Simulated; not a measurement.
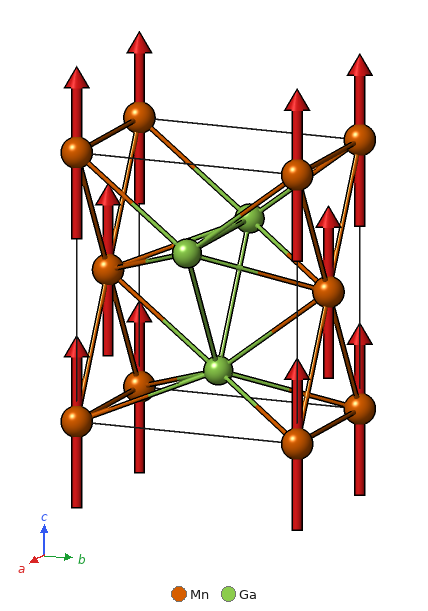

Ball-and-stick drawing of the structure, looking slightly off an axis. One simulation cell is outlined, and atoms on its boundary appear in each equivalent place. Arrows are the site magnetic moments above 0.25 μB; longer means larger, and red and blue are up and down (without spin-orbit coupling the axis itself is arbitrary).

This is the state reached for MnGa. Computational set-up: DFT PBEsol, scalar-relativistic, plane waves, PAW, plane-wave cutoff 420 eV, a 12×8×8 sampling of the Brillouin zone, Gaussian smearing of 0.15 eV, collinear spins.

Q: What is the magnetic arrangement?

A: Ferromagnetic (within this cell). Site moments: 2 Mn +1.7 μB. The net spin moment of the whole cell is 3.3 μB.

Source of the structure: a structure listed in the Materials Project. Earlier steps of the study, as a rule a relaxation of our own, may have changed the cell and positions, so they can lie some per cent off the listed ones. A calculation with the program used it as input.

The PBEsol single point behind this (4 atoms in its input) needed 87 s of wall time on one thread of Intel Xeon Platinum 8259CL (Skylake/Cascade Lake), with a peak memory of 0.76 GiB. The host was shared with other jobs. The program was a development build.
